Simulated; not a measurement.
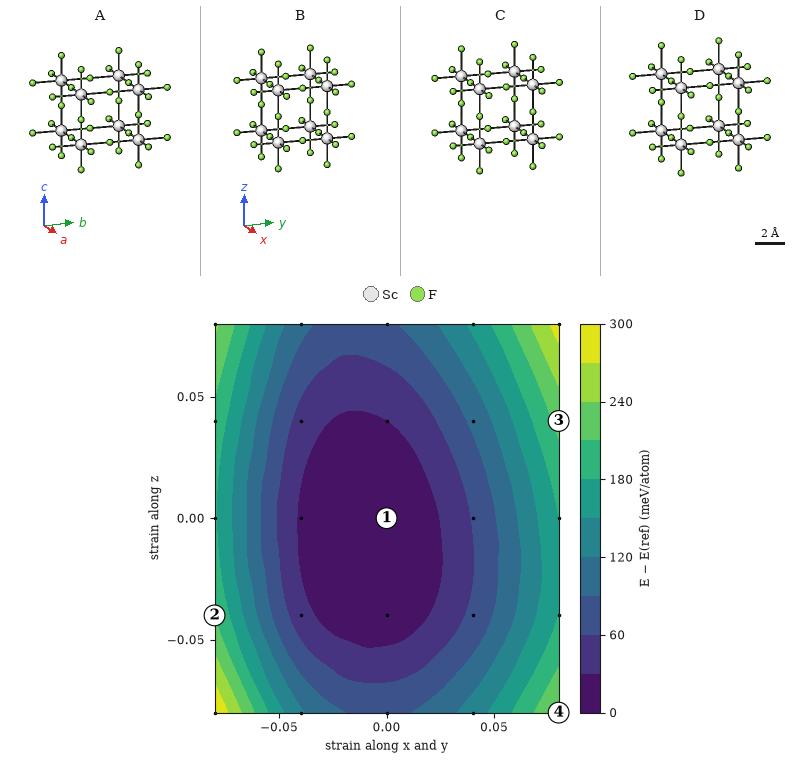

A scan of a crystal of ScF3 (Pm-3m): the cell is strained equally along x and y and separately along z, with the atoms kept at their fractional coordinates. x, y and z are the Cartesian axes of the input. The map is interpolated between the computed points (dots). The frames are shuffled; each belongs to one numbered point. Style: ball-and-stick. Shown: the cell of the calculation, slightly off an axis.

The calculation used DFT LDA, scalar-relativistic, plane waves, PAW. (plane-wave cutoff 420 eV; k-point mesh 6 × 6 × 6; occupations gaussian; smearing width 0.05 eV; no spin polarisation). Energies (free energies at the smearing named) are counted from the cell as listed in its source, which wasn't relaxed.

Q: Which frame belongs to which numbered point?

A: Point 1 is frame C, at (0.000, 0.000) and 0.0 meV/atom; 2 is frame B, at (−0.080, −0.040) and 209.2 meV/atom; 3 is frame D, at (0.080, 0.040) and 218.8 meV/atom; 4 is frame A, at (0.080, −0.080) and 241.7 meV/atom. In pairs of (strain along x and y; strain along z): the lowest computed point lies at (0.000, 0.000) (0.0 meV/atom), the highest at (−0.080, −0.080) (298.5 meV/atom).  Over the ranges scanned the energy rises more along the first axis, the in-plane strain. The pressure runs from −15.6 GPa at (0.080, 0.080) to 38.2 GPa at (−0.080, −0.080).

Time and hardware: 25 of the runs behind this (LDA single point; inputs of 4 atoms) took 1.4 to 4 s of wall time each (median 2.9 s), on one thread of Arm Neoverse V1 or Arm Neoverse V2. Launch command: `dft run input.yaml --threads 1 --pin off --max-ram 2560MiB --backend cpu --events-out ev --progress --plain --runs-dir out`. The hosts were shared with other jobs. The program was a development build.
